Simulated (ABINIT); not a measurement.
**BiTe: geometry relaxation (part 2 of 2)**

BiTe (Fm-3m, 2 atoms in the cell); Kohn-Sham DFT of a periodic cell, PBE, JTH PAW PBE v2.0, no spin polarisation (ABINIT 10.8.3); cutoff 598.65 eV, 5×5×5 k-mesh, fermi-dirac of 0.05 eV. The structure derives from an entry of the Crystallography Open Database.

Geometry of the input (Å; fractional positions):
```
0.0000  3.2350  3.2350
3.2350  0.0000  3.2350
3.2350  3.2350  0.0000
Bi 0.0000  0.0000  0.0000
Te 0.5000  0.5000  0.5000
```

## The program's output, continued
```
 Cartesian coordinates (xcart) [bohr]
  0.00000000000000E+00  0.00000000000000E+00  0.00000000000000E+00
  6.11702351288673E+00  6.11702351288673E+00  6.11702351288673E+00
 Reduced coordinates (xred)
  0.00000000000000E+00  0.00000000000000E+00  0.00000000000000E+00
  5.00000000000000E-01  5.00000000000000E-01  5.00000000000000E-01
 Cartesian forces (fcart) [Ha/bohr]; max,rms= 0.00000E+00 0.00000E+00 (free atoms)
 -0.00000000000000E+00 -0.00000000000000E+00 -0.00000000000000E+00
 -0.00000000000000E+00 -0.00000000000000E+00 -0.00000000000000E+00
 Gradient of E wrt nuclear positions in reduced coordinates (gred)
  0.00000000000000E+00  0.00000000000000E+00  0.00000000000000E+00
  0.00000000000000E+00  0.00000000000000E+00  0.00000000000000E+00
 Scale of Primitive Cell (acell) [bohr]
  8.65077761327952E+00  8.65077761327952E+00  8.65077761327952E+00
 Real space primitive translations (rprimd) [bohr]
  0.00000000000000E+00  6.11702351288673E+00  6.11702351288673E+00
  6.11702351288673E+00  0.00000000000000E+00  6.11702351288673E+00
  6.11702351288673E+00  6.11702351288673E+00  0.00000000000000E+00
 Unitary Cell Volume (ucvol) [Bohr^3]=  4.57773286033589E+02
 Angles (23,13,12)= [degrees]
  6.00000000000000E+01  6.00000000000000E+01  6.00000000000000E+01
 Lengths [Bohr]
  8.65077761327952E+00  8.65077761327952E+00  8.65077761327952E+00
 Stress tensor in cartesian coordinates (strten) [Ha/bohr^3]
 -1.72858018128285E-05  0.00000000000000E+00  0.00000000000000E+00
  0.00000000000000E+00 -1.72858018128181E-05  0.00000000000000E+00
  0.00000000000000E+00  0.00000000000000E+00 -1.72858018128146E-05
 Total energy (etotal) [Ha]= -8.04814245535550E+01

 Difference of energy with previous step (new-old):
           Absolute (Ha)=-1.59367E-05
           Relative     =-1.98017E-07

--- Iteration: ( 3/50) Internal Cycle: (1/1)
--------------------------------------------------------------------------------

---SELF-CONSISTENT-FIELD CONVERGENCE--------------------------------------------

--- !BeginCycle
iteration_state: {dtset: 1, itime: 3, icycle: 1, }
solver: {iscf: 17, nstep: 80, nline: 4, wfoptalg: 10, }
tolerances: {tolvrs: 1.00E-10, }
...

     iter   Etot(hartree)      deltaE(h)  residm     nres2
 ETOT  1  -80.483237358411    -8.048E+01 1.251E-03 3.688E-01
 ETOT  2  -80.481559024468     1.678E-03 1.251E-05 1.439E-02
 ETOT  3  -80.481467870017     9.115E-05 2.441E-05 3.973E-03
 ETOT  4  -80.481462420418     5.450E-06 7.386E-06 2.480E-04
 ETOT  5  -80.481464740917    -2.320E-06 3.142E-06 6.424E-05
 ETOT  6  -80.481464966778    -2.259E-07 3.204E-06 1.097E-05
 ETOT  7  -80.481465062348    -9.557E-08 2.006E-06 1.580E-06
 ETOT  8  -80.481465078004    -1.566E-08 1.771E-06 2.001E-07
 ETOT  9  -80.481465077996     7.859E-12 1.262E-06 7.919E-09
 ETOT 10  -80.481465078083    -8.701E-11 1.008E-06 1.589E-09
 ETOT 11  -80.481465078094    -1.071E-11 8.040E-07 9.753E-11

 At SCF step   11       nres2   =  9.75E-11 < tolvrs=  1.00E-10 =>converged.

 Cartesian components of stress tensor (hartree/bohr^3)
  sigma(1 1)= -4.47284492E-07  sigma(3 2)=  0.00000000E+00
  sigma(2 2)= -4.47284492E-07  sigma(3 1)=  0.00000000E+00
  sigma(3 3)= -4.47284492E-07  sigma(2 1)=  0.00000000E+00

--- !ResultsGS
iteration_state: {dtset: 1, itime: 3, icycle: 1, }
comment   : Summary of ground state results
lattice_vectors:
- [  0.0000000,   6.1374880,   6.1374880, ]
- [  6.1374880,   0.0000000,   6.1374880, ]
- [  6.1374880,   6.1374880,   0.0000000, ]
lattice_lengths: [   8.67972,    8.67972,    8.67972, ]
lattice_angles: [ 60.000,  60.000,  60.000, ] # degrees, (23, 13, 12)
lattice_volume:   4.6238312E+02
convergence: {deltae: -1.071E-11, res2:  9.753E-11, residm:  8.040E-07, diffor: null, }
etotal    :  -8.04814651E+01
entropy   :   0.00000000E+00
fermie    :   5.59657101E-03
cartesian_stress_tensor: # hartree/bohr^3
- [ -4.47284492E-07,   0.00000000E+00,   0.00000000E+00, ]
- [  0.00000000E+00,  -4.47284492E-07,   0.00000000E+00, ]
- [  0.00000000E+00,   0.00000000E+00,  -4.47284492E-07, ]
pressure_GPa:   1.3160E-02
xred      :
- [  0.0000E+00,   0.0000E+00,   0.0000E+00, Bi]
- [  5.0000E-01,   5.0000E-01,   5.0000E-01, Te]
cartesian_forces: # hartree/bohr
- [ -0.00000000E+00,  -0.00000000E+00,  -0.00000000E+00, ]
- [ -0.00000000E+00,  -0.00000000E+00,  -0.00000000E+00, ]
force_length_stats: {min:   0.00000000E+00, max:   0.00000000E+00, mean:   0.00000000E+00, }
...

 Integrated electronic density in atomic spheres:
 ------------------------------------------------
 Atom  Sphere_radius  Integrated_density
    1        2.41231         12.10611828
    2        2.31107          3.08023962

---OUTPUT-----------------------------------------------------------------------

 Cartesian coordinates (xcart) [bohr]
  0.00000000000000E+00  0.00000000000000E+00  0.00000000000000E+00
  6.13748801459760E+00  6.13748801459760E+00  6.13748801459760E+00
 Reduced coordinates (xred)
  0.00000000000000E+00  0.00000000000000E+00  0.00000000000000E+00
  5.00000000000000E-01  5.00000000000000E-01  5.00000000000000E-01
 Cartesian forces (fcart) [Ha/bohr]; max,rms= 0.00000E+00 0.00000E+00 (free atoms)
 -0.00000000000000E+00 -0.00000000000000E+00 -0.00000000000000E+00
 -0.00000000000000E+00 -0.00000000000000E+00 -0.00000000000000E+00
 Gradient of E wrt nuclear positions in reduced coordinates (gred)
  0.00000000000000E+00  0.00000000000000E+00  0.00000000000000E+00
  0.00000000000000E+00  0.00000000000000E+00  0.00000000000000E+00
 Scale of Primitive Cell (acell) [bohr]
  8.67971878914626E+00  8.67971878914624E+00  8.67971878914624E+00
 Real space primitive translations (rprimd) [bohr]
  0.00000000000000E+00  6.13748801459761E+00  6.13748801459761E+00
  6.13748801459760E+00  0.00000000000000E+00  6.13748801459760E+00
  6.13748801459760E+00  6.13748801459760E+00  0.00000000000000E+00
 Unitary Cell Volume (ucvol) [Bohr^3]=  4.62383115362044E+02
 Angles (23,13,12)= [degrees]
  6.00000000000000E+01  6.00000000000000E+01  6.00000000000000E+01
 Lengths [Bohr]
  8.67971878914626E+00  8.67971878914624E+00  8.67971878914624E+00
 Stress tensor in cartesian coordinates (strten) [Ha/bohr^3]
 -4.47284491732897E-07  0.00000000000000E+00  0.00000000000000E+00
  0.00000000000000E+00 -4.47284491769326E-07  0.00000000000000E+00
  0.00000000000000E+00  0.00000000000000E+00 -4.47284491776265E-07
 Total energy (etotal) [Ha]= -8.04814650780936E+01

 Difference of energy with previous step (new-old):
           Absolute (Ha)=-4.05245E-05
           Relative     =-5.03526E-07

--- Iteration: ( 4/50) Internal Cycle: (1/1)
--------------------------------------------------------------------------------

---SELF-CONSISTENT-FIELD CONVERGENCE--------------------------------------------

--- !BeginCycle
iteration_state: {dtset: 1, itime: 4, icycle: 1, }
solver: {iscf: 17, nstep: 80, nline: 4, wfoptalg: 10, }
tolerances: {tolvrs: 1.00E-10, }
...

     iter   Etot(hartree)      deltaE(h)  residm     nres2
 ETOT  1  -80.481466373279    -8.048E+01 1.578E-06 2.653E-04
 ETOT  2  -80.481465172548     1.201E-06 3.833E-07 1.007E-05
 ETOT  3  -80.481465107436     6.511E-08 1.051E-06 2.873E-06
 ETOT  4  -80.481465103395     4.041E-09 4.832E-07 1.654E-07
 ETOT  5  -80.481465104927    -1.532E-09 1.556E-07 4.846E-08
 ETOT  6  -80.481465105141    -2.143E-10 1.126E-07 7.670E-09
 ETOT  7  -80.481465105214    -7.277E-11 4.313E-08 1.260E-09
 ETOT  8  -80.481465105220    -5.528E-12 5.971E-08 1.502E-10
 ETOT  9  -80.481465105217     2.814E-12 2.116E-08 4.246E-12

 At SCF step    9       nres2   =  4.25E-12 < tolvrs=  1.00E-10 =>converged.

 Cartesian components of stress tensor (hartree/bohr^3)
  sigma(1 1)= -2.16466319E-10  sigma(3 2)=  0.00000000E+00
  sigma(2 2)= -2.16466324E-10  sigma(3 1)=  0.00000000E+00
  sigma(3 3)= -2.16466324E-10  sigma(2 1)=  0.00000000E+00

--- !ResultsGS
iteration_state: {dtset: 1, itime: 4, icycle: 1, }
comment   : Summary of ground state results
lattice_vectors:
- [  0.0000000,   6.1380372,   6.1380372, ]
- [  6.1380372,   0.0000000,   6.1380372, ]
- [  6.1380372,   6.1380372,   0.0000000, ]
lattice_lengths: [   8.68050,    8.68050,    8.68050, ]
lattice_angles: [ 60.000,  60.000,  60.000, ] # degrees, (23, 13, 12)
lattice_volume:   4.6250726E+02
convergence: {deltae:  2.814E-12, res2:  4.246E-12, residm:  2.116E-08, diffor: null, }
etotal    :  -8.04814651E+01
entropy   :   0.00000000E+00
fermie    :   5.53895050E-03
cartesian_stress_tensor: # hartree/bohr^3
- [ -2.16466319E-10,   0.00000000E+00,   0.00000000E+00, ]
- [  0.00000000E+00,  -2.16466324E-10,   0.00000000E+00, ]
- [  0.00000000E+00,   0.00000000E+00,  -2.16466324E-10, ]
pressure_GPa:   6.3687E-06
xred      :
- [  0.0000E+00,   0.0000E+00,   0.0000E+00, Bi]
- [  5.0000E-01,   5.0000E-01,   5.0000E-01, Te]
cartesian_forces: # hartree/bohr
- [ -0.00000000E+00,  -0.00000000E+00,  -0.00000000E+00, ]
- [ -0.00000000E+00,  -0.00000000E+00,  -0.00000000E+00, ]
force_length_stats: {min:   0.00000000E+00, max:   0.00000000E+00, mean:   0.00000000E+00, }
...

 Integrated electronic density in atomic spheres:
 ------------------------------------------------
 Atom  Sphere_radius  Integrated_density
    1        2.41231         12.10660892
    2        2.31107          3.08076881

---OUTPUT-----------------------------------------------------------------------

 Cartesian coordinates (xcart) [bohr]
  0.00000000000000E+00  0.00000000000000E+00  0.00000000000000E+00
  6.13803723779913E+00  6.13803723779913E+00  6.13803723779913E+00
 Reduced coordinates (xred)
  0.00000000000000E+00  0.00000000000000E+00  0.00000000000000E+00
  5.00000000000000E-01  5.00000000000000E-01  5.00000000000000E-01
 Cartesian forces (fcart) [Ha/bohr]; max,rms= 0.00000E+00 0.00000E+00 (free atoms)
 -0.00000000000000E+00 -0.00000000000000E+00 -0.00000000000000E+00
 -0.00000000000000E+00 -0.00000000000000E+00 -0.00000000000000E+00
 Gradient of E wrt nuclear positions in reduced coordinates (gred)
  0.00000000000000E+00  0.00000000000000E+00  0.00000000000000E+00
  0.00000000000000E+00  0.00000000000000E+00  0.00000000000000E+00
 Scale of Primitive Cell (acell) [bohr]
  8.68049550804662E+00  8.68049550804662E+00  8.68049550804662E+00
 Real space primitive translations (rprimd) [bohr]
  0.00000000000000E+00  6.13803723779913E+00  6.13803723779913E+00
  6.13803723779913E+00  0.00000000000000E+00  6.13803723779913E+00
  6.13803723779913E+00  6.13803723779913E+00  0.00000000000000E+00
 Unitary Cell Volume (ucvol) [Bohr^3]=  4.62507257809392E+02
 Angles (23,13,12)= [degrees]
  6.00000000000000E+01  6.00000000000000E+01  6.00000000000000E+01
 Lengths [Bohr]
  8.68049550804662E+00  8.68049550804662E+00  8.68049550804662E+00
 Stress tensor in cartesian coordinates (strten) [Ha/bohr^3]
 -2.16466318828101E-10  0.00000000000000E+00  0.00000000000000E+00
  0.00000000000000E+00 -2.16466324032272E-10  0.00000000000000E+00
  0.00000000000000E+00  0.00000000000000E+00 -2.16466324032272E-10
 Total energy (etotal) [Ha]= -8.04814651052169E+01

 Difference of energy with previous step (new-old):
           Absolute (Ha)=-2.71232E-08
           Relative     =-3.37012E-10

 At Broyd/MD step   4, gradients are converged :
  max grad (force/stress) = 2.1647E-08 < tolmxf= 2.0000E-05 ha/bohr (free atoms)

================================================================================

 ----iterations are completed or convergence reached----

 Mean square residual over all n,k,spin=   14.139E-11; max=  21.156E-09
 reduced coordinates (array xred) for    2 atoms
       0.000000000000      0.000000000000      0.000000000000
       0.500000000000      0.500000000000      0.500000000000
 rms dE/dt=  0.0000E+00; max dE/dt=  0.0000E+00; dE/dt below (all hartree)
    1       0.000000000000      0.000000000000      0.000000000000
    2       0.000000000000      0.000000000000      0.000000000000

 cartesian coordinates (angstrom) at end:
    1      0.00000000000000     0.00000000000000     0.00000000000000
    2      3.24810942371374     3.24810942371374     3.24810942371374

 cartesian forces (hartree/bohr) at end:
    1     -0.00000000000000    -0.00000000000000    -0.00000000000000
    2     -0.00000000000000    -0.00000000000000    -0.00000000000000
 frms,max,avg= 0.0000000E+00 0.0000000E+00   0.000E+00  0.000E+00  0.000E+00 h/b

 cartesian forces (eV/Angstrom) at end:
    1     -0.00000000000000    -0.00000000000000    -0.00000000000000
    2     -0.00000000000000    -0.00000000000000    -0.00000000000000
 frms,max,avg= 0.0000000E+00 0.0000000E+00   0.000E+00  0.000E+00  0.000E+00 e/A
 length scales=  8.680495508047  8.680495508047  8.680495508047 bohr
              =  4.593520399088  4.593520399088  4.593520399088 angstroms
 Fermi (or HOMO) energy (hartree) =   0.00554   Average Vxc (hartree)=  -0.33328
 Eigenvalues (hartree) for nkpt=  10  k points:
 kpt#   1, nband= 15, wtk=  0.00800, kpt=  0.0000  0.0000  0.0000 (reduced coord)
  -0.84768   -0.84768   -0.84768   -0.84765   -0.84765   -0.49205   -0.29874   -0.09026
  -0.09026   -0.09026    0.08224    0.08224    0.08224    0.17655    0.17655
      occupation numbers for kpt#   1
   2.00000    2.00000    2.00000    2.00000    2.00000    2.00000    2.00000    2.00000
   2.00000    2.00000    0.00000    0.00000    0.00000    0.00000    0.00000
 prteigrs : prtvol=0 or 1, do not print more k-points.

--- !EnergyTerms
iteration_state     : {dtset: 1, itime: 4, icycle: 1, }
comment             : Components of total free energy in Hartree
kinetic             :  7.08149222719492E+00
hartree             :  2.28566724892973E+01
xc                  : -6.58349784171299E+00
Ewald energy        : -5.67282694229651E+01
psp_core            :  6.27169400743004E+00
local_psp           : -7.19940439977626E+01
PAW spherical_terms :  1.86150392397788E+01
internal            : -8.04809132987397E+01
'-kT*entropy'       : -5.52595796848418E-04
total_energy        : -8.04814658945365E+01
total_energy_eV     : -2.19001225409898E+03
...

--- !EnergyTermsDC
iteration_state     : {dtset: 1, itime: 4, icycle: 1, }
comment             : '"Double-counting" decomposition of free energy'
band_energy         : -1.08011511383945E+01
Ewald energy        : -5.67282694229651E+01
psp_core            :  6.27169400743004E+00
xc_dc               : -2.36007237669657E+01
PAW spherical_terms :  4.37753781147518E+00
internal            : -8.04809125094200E+01
'-kT*entropy'       : -5.52595796848418E-04
total_energy_dc     : -8.04814651052169E+01
total_energy_dc_eV  : -2.19001223262050E+03
...

--- !EnergyTermsWithPAWCore
iteration_state     : {dtset: 1, itime: 4, icycle: 1, }
comment             : 'Components of total free energy, including PAW core contributions'
Total energy        : -2.83255150695305E+04
Total energy DC     : -2.83255150687412E+04
Total energy (eV)   : -7.70776531173349E+05
Total energy DC (eV): -7.70776531151871E+05
...

 Cartesian components of stress tensor (hartree/bohr^3)
  sigma(1 1)= -2.16466319E-10  sigma(3 2)=  0.00000000E+00
  sigma(2 2)= -2.16466324E-10  sigma(3 1)=  0.00000000E+00
  sigma(3 3)= -2.16466324E-10  sigma(2 1)=  0.00000000E+00

-Cartesian components of stress tensor (GPa)         [Pressure=  6.3687E-06 GPa]
- sigma(1 1)= -6.36865898E-06  sigma(3 2)=  0.00000000E+00
- sigma(2 2)= -6.36865913E-06  sigma(3 1)=  0.00000000E+00
- sigma(3 3)= -6.36865913E-06  sigma(2 1)=  0.00000000E+00

== END DATASET(S) ==============================================================
================================================================================

 -outvars: echo values of variables after computation  --------
            acell      8.6804955080E+00  8.6804955080E+00  8.6804955080E+00 Bohr
           etotal     -8.0481465105E+01
            fcart     -0.0000000000E+00 -0.0000000000E+00 -0.0000000000E+00
                      -0.0000000000E+00 -0.0000000000E+00 -0.0000000000E+00
            rprim      0.0000000000E+00  7.0710678119E-01  7.0710678119E-01
                       7.0710678119E-01  0.0000000000E+00  7.0710678119E-01
                       7.0710678119E-01  7.0710678119E-01  0.0000000000E+00
           strten     -2.1646631883E-10 -2.1646632403E-10 -2.1646632403E-10
                       0.0000000000E+00  0.0000000000E+00  0.0000000000E+00
           xangst      0.0000000000E+00  0.0000000000E+00  0.0000000000E+00
                       3.2481094237E+00  3.2481094237E+00  3.2481094237E+00
             xred      0.0000000000E+00  0.0000000000E+00  0.0000000000E+00
                       5.0000000000E-01  5.0000000000E-01  5.0000000000E-01
 Calculation completed.
```

## Trajectory as extended XYZ (Å, eV, eV/Å), 4 frames, from step=0 to step=3
```
2
Lattice="0.0000 3.2350 3.2350 3.2350 0.0000 3.2350 3.2350 3.2350 0.0000" Properties=species:S:1:pos:R:3:forces:R:3 step=0 energy=-2190.01069
Bi    0.0000    0.0000    0.0000    0.0000   0.0000   0.0000
Te    3.2350    3.2350    3.2350    0.0000   0.0000   0.0000
2
Lattice="0.0000 3.2370 3.2370 3.2370 0.0000 3.2370 3.2370 3.2370 0.0000" Properties=species:S:1:pos:R:3:forces:R:3 step=1 energy=-2190.01113
Bi    0.0000    0.0000    0.0000    0.0000   0.0000   0.0000
Te    3.2370    3.2370    3.2370    0.0000   0.0000   0.0000
2
Lattice="0.0000 3.2478 3.2478 3.2478 0.0000 3.2478 3.2478 3.2478 0.0000" Properties=species:S:1:pos:R:3:forces:R:3 step=2 energy=-2190.01223
Bi    0.0000    0.0000    0.0000    0.0000   0.0000   0.0000
Te    3.2478    3.2478    3.2478    0.0000   0.0000   0.0000
2
Lattice="0.0000 3.2481 3.2481 3.2481 0.0000 3.2481 3.2481 3.2481 0.0000" Properties=species:S:1:pos:R:3:forces:R:3 step=3 energy=-2190.01223
Bi    0.0000    0.0000    0.0000    0.0000   0.0000   0.0000
Te    3.2481    3.2481    3.2481    0.0000   0.0000   0.0000
```

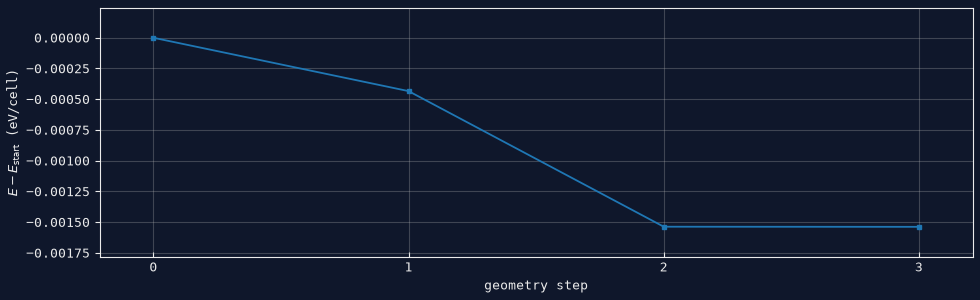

Figure 1. Progress of the relaxation, step by step (steps are counted from 0). The energy falls by 1.5 meV per cell of the calculation in 3 geometry steps. All forces vanish by symmetry, so only the cell relaxes. The atoms keep their places relative to the cell (all moves are under 0.005 Å). Cell: a = b = c 6.470 → 6.496 Å (+0.4 %). Volume +1.2 %. Distances before and after: Bi1–Te2 3.235 → 3.248 Å. The space group stays Fm-3m (No. 225). (Atoms are counted from 1 in the order of the input.)

Timing: the PBE cell relaxation behind this (2 atoms in its input) took 55 s on one thread of Arm Neoverse V2. Launch command: `abinit run.abi > log 2>&1`. The host was shared with other jobs.
